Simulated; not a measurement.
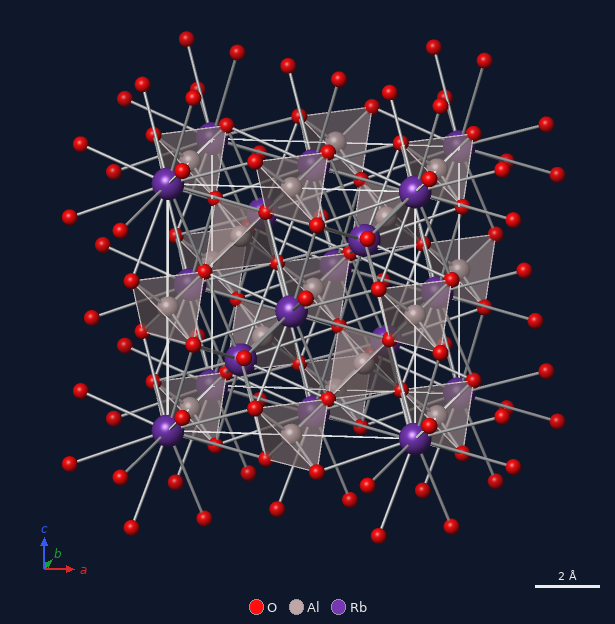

Shown here is a polyhedral view of the crystal, taken slightly off an axis. The conventional unit cell is drawn as a box. Some neighbours outside the box are added. Cell: a = 7.90 Å, b = 7.90 Å, c = 7.90 Å, α = 90.00°, β = 90.00°, γ = 90.00°.

The geometry is that of a structure as deposited in the Crystallography Open Database, scaled to 99.5 % of the listed volume, without relaxation. A calculation with the program used it as input.

Q: Notes on the structure:

A: Formula: RbAlO$_{2}$. Space group: Fd-3m (No. 227). Lattice: face-centred cubic. Content of the cell: 8 Rb, 8 Al, 16 O (Z = 8). The polyhedra are AlO4 tetrahedra; they share corners. About every O there are six Rb and two Al in a distorted cubic arrangement (about 3.3 Å to Rb, 1.7 Å to Al). Al is coordinated by four O in a tetrahedral arrangement at about 1.7 Å. Rb is coordinated by twelve O at about 3.3 Å. The bonds build a three-dimensional framework.

Method used: DFT, PAW plane waves, PBE. It ran with a cutoff energy of 420 eV, k-points about 0.23 Å⁻¹ apart, Fermi-Dirac smearing of 0.1 eV, no spin polarisation.

Q: What is the band gap, if any?

A: An insulator at this level, with a gap of 3.79 eV on the k-mesh.

Q: How charged are the atoms, by the Bader scheme?

A: Rb +0.83 e; Al +2.53 e; O -1.68 e.

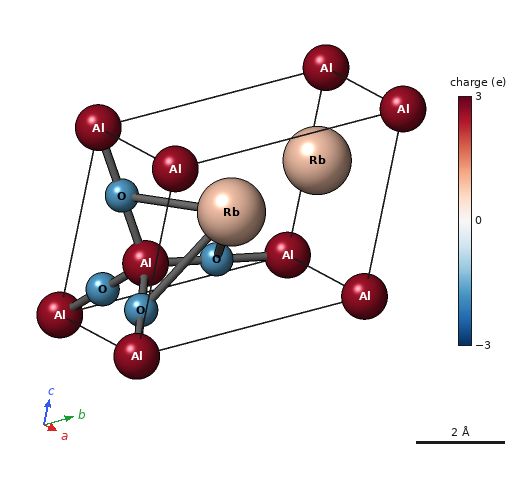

The atoms coloured by those charges. The run's cell of 8 atoms is drawn, so axes and origin can differ from the first picture.

Q: Does the calculation find this structure at rest?

A: No. All forces vanish to within 0.01 eV/Å. The pressure is 8.7 GPa, so the cell would expand.

The run behind this (8 atoms in its input) took 43 s (wall time) on one thread (processor not recorded). The program was a development build.
